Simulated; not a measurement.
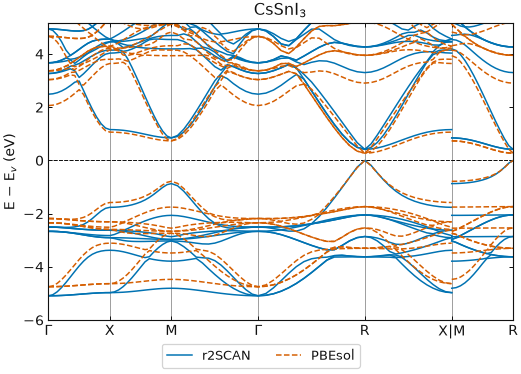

Band structures of cubic perovskite-type CsSnI3, space group Pm-3m (No. 221), 5 atoms in the cell (cubic a = 6.206 Å), by two methods on the same cell. Each is counted from its own valence-band top.

> What changes from one method to the other?

r2SCAN gives a gap of 0.42 eV along the path and PBEsol gives a gap of 0.27 eV along the path. Over the top 3 filled bands the two differ by 0.26 eV on average.

Settings. r2SCAN: built-in PAW, no spin polarisation, no spin-orbit coupling, 5×5×5 k mesh, 500 eV cutoff, Fermi-Dirac smearing of 0.05 eV. PBEsol: built-in PAW, no spin polarisation, no spin-orbit coupling, 5×5×5 k mesh, 420 eV cutoff, Fermi-Dirac smearing of 0.05 eV.

The cell was measured hot, at 500 K. Spin-orbit coupling is left out, which matters for I and Sn. The PAW data sets were made with another functional. LDA, GGA and most meta-GGA functionals understate gaps. CsSnI3 is cubic only at high temperature; at room temperature it is distorted.

Wall-clock times with 5 atoms in the input: PBEsol band structure, 13 s on 2 threads of Arm Neoverse V2; r2SCAN band structure, 22 s on 2 threads of AMD EPYC 7R13 (Zen 3). This isn't a like-for-like benchmark. The hosts were shared with other jobs. The program was a development build.
